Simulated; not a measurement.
```
CELL_PARAMETERS angstrom
4.23886 0.00000 0.00000
-2.11943 3.67096 0.00000
0.00000 0.00000 4.41641
ATOMIC_POSITIONS crystal
Ca 0.00000 0.00000 0.00000
Ga 0.33333 0.66667 0.50000
Ga 0.66667 0.33333 0.50000
```

Space group P6/mmm. The cell comes from a database of computed structures, not from a measurement.

Level of theory: DFT PBE, scalar-relativistic, plane waves, PAW.

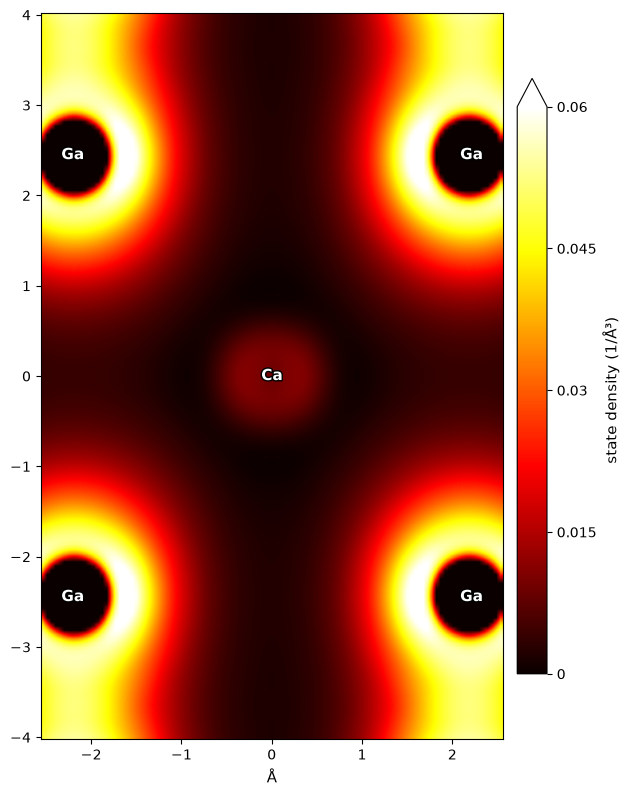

CaGa2. Density of the Kohn–Sham states from −9.3 to −6.2 eV about the Fermi level (the lower third of the occupied valence band), scaled to one electron a cell: a map on the (110) plane of the conventional cell.

The plotted fields are those of the smooth pseudo-waves, so they aren't physical inside the PAW spheres.

### Describe these states.

Projected on a minimal set of atomic orbitals (Löwdin), they are Ga 4s (65 %) and Ga 4p (25 %). At the bottom of an sp band the diffuse p orbitals of such a set take a share of s-like charge between the atoms, so the p share there is overstated.
In space (atomic cells sized by Bader volumes) the density divides as Ga about 95 % and Ca little.

Timing: of two timed runs behind this (inputs of 3 atoms), the shorter took 1.6 s of wall time and the longer 6.6 s, on 2 threads of Intel Xeon 6975P-C (Granite Rapids). Launch command: `dft run input.yaml --threads 2 --pin off --max-ram 5120MiB --backend cpu --events-out ev --progress --plain --runs-dir out`. The hosts were shared, and the program was a development build.
